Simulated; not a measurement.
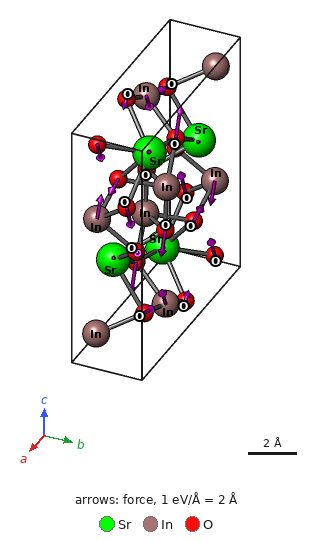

Starting geometry of solid SrIn$_{2}$O$_{4}$ (set up in Pnma) with the computed forces as purple arrows. The picture is a ball-and-stick view of the cell of the calculation, seen from a free direction.

Case: the database's cell, atoms relaxed.

Method: DFT PBE, scalar-relativistic, plane waves, PAW.

Input
```yaml
crystal:
  lattice:
    - [9.809, 0.0, 0.0]
    - [0.0, 3.265, 0.0]
    - [0.0, 0.0, 11.449]
  atoms:
    - { symbol: Sr, position: [0.7553, 0.25, 0.3472] }
    - { symbol: Sr, position: [0.2447, 0.75, 0.6528] }
    - { symbol: Sr, position: [0.2553, 0.25, 0.1528] }
    - { symbol: Sr, position: [0.7447, 0.75, 0.8472] }
    - { symbol: In, position: [0.4196, 0.25, 0.8936] }
    - { symbol: In, position: [0.5804, 0.75, 0.1064] }
    - { symbol: In, position: [0.9196, 0.25, 0.6064] }
    - { symbol: In, position: [0.0804, 0.75, 0.3936] }
    - { symbol: In, position: [0.4292, 0.25, 0.3889] }
    - { symbol: In, position: [0.5708, 0.75, 0.6111] }
    - { symbol: In, position: [0.9292, 0.25, 0.1111] }
    - { symbol: In, position: [0.0708, 0.75, 0.8889] }
    - { symbol: O, position: [0.204, 0.25, 0.827] }
    - { symbol: O, position: [0.796, 0.75, 0.173] }
    - { symbol: O, position: [0.704, 0.25, 0.673] }
    - { symbol: O, position: [0.296, 0.75, 0.327] }
    - { symbol: O, position: [0.121, 0.25, 0.519] }
    - { symbol: O, position: [0.879, 0.75, 0.481] }
    - { symbol: O, position: [0.621, 0.25, 0.981] }
    - { symbol: O, position: [0.379, 0.75, 0.019] }
    - { symbol: O, position: [0.523, 0.25, 0.222] }
    - { symbol: O, position: [0.477, 0.75, 0.778] }
    - { symbol: O, position: [0.023, 0.25, 0.278] }
    - { symbol: O, position: [0.977, 0.75, 0.722] }
    - { symbol: O, position: [0.417, 0.25, 0.571] }
    - { symbol: O, position: [0.583, 0.75, 0.429] }
    - { symbol: O, position: [0.917, 0.25, 0.929] }
    - { symbol: O, position: [0.083, 0.75, 0.071] }
basis:
  ecutwfc: 420
kpoints:
  mp_grid: { grid: [4, 8, 4] }
hamiltonian:
  xc: pbe
scf:
  occupations: { method: gaussian, width: 0.02 }
output:
  forces: true
  stress: true
  eigenvalues: true
relax:
  adjacent_minimum: "off"
  f_tol: 0.01
  max_steps: 40
```

Command:
```bash
dft run input.yaml --threads 4 --pin off --max-ram 10240MiB --backend cpu --events-out ev --progress --plain --runs-dir out
```

> Is this structure relaxed? If not, where do the atoms go?

It isn't relaxed: the largest force vector, on O atoms, is 0.73 eV/Å. The final displacements follow the starting forces only in part (cosine between the two patterns 0.74). Over 4 accepted moves (5 points after the start) the energy falls by 6.5 meV per atom. The largest force component goes from 0.68 to 0.0065 eV/Å. 1 step only repeated the SCF at the same geometry. The largest moves, 0.056 Å, are those of O13, O14, O15 and O16. O15 goes along [1 0 −1]. By element the largest moves are O 0.056 Å, In 0.008 Å, Sr 0.002 Å. The cell doesn't change. Among the contacts that change: In5–O13 2.248 → 2.196 Å, In10–O26 2.088 → 2.137 Å, In10–O22 2.121 → 2.166 Å, Sr1–O21 2.692 → 2.731 Å. Bond angles that change, for instance: Sr4–O27–In12 146.4° → 149.0°, Sr2–O13–In12 143.0° → 140.7°. The space group stays Pnma (No. 62). Cost: 5.5 min on 4 threads of Arm Neoverse V1, with other jobs on the host, peak memory 2.4 GiB.
